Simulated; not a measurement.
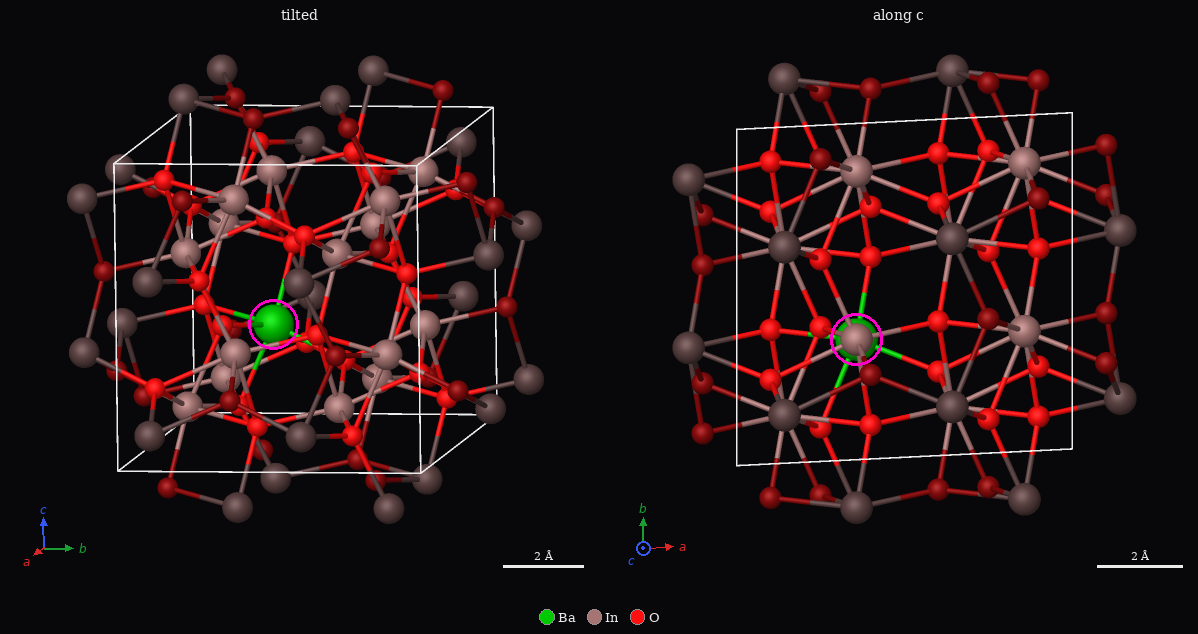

Crystal structure, ball-and-stick style, seen slightly off an axis and along the c axis. Thin lines show the simulation cell, with boundary atoms drawn in all their periodic places. Atoms just outside the outline that bond to atoms inside are added, in fainter colours.

The composition is BaIn15O24.

How many bonded neighbours has each element?

Answer. The sticks give these coordination numbers: Ba 6, In 6 and O 4. Some metal-metal contacts may not be counted.

Name the atom inside the ring and give its neighbours.

Answer. It is the only barium atom in the cell, bonded to six O in a distorted octahedral arrangement at about 2.1 to 2.3 Å.

The cell started as a structure as deposited in the Crystallography Open Database, repeated into a supercell with a point defect put in. Earlier steps of the study may have refined or changed the cell and positions. It went into a calculation with the program.

At this level of theory the cell isn't at rest (compressed, at 15 GPa and force components up to 5.6 eV/Å), so its distances can differ from those at equilibrium, the more so the softer the solid.

Timing: the run behind this (40 atoms in its input) took 72 s on one thread of Intel Xeon 6975P-C (Granite Rapids), with a peak memory of 1.2 GiB. Launch command: `dft run input.yaml --threads 1 --pin off --max-ram 3072MiB --backend cpu --events-out ev --progress --plain --runs-dir out`. The host was shared, so the time is rough. The program was a development build.
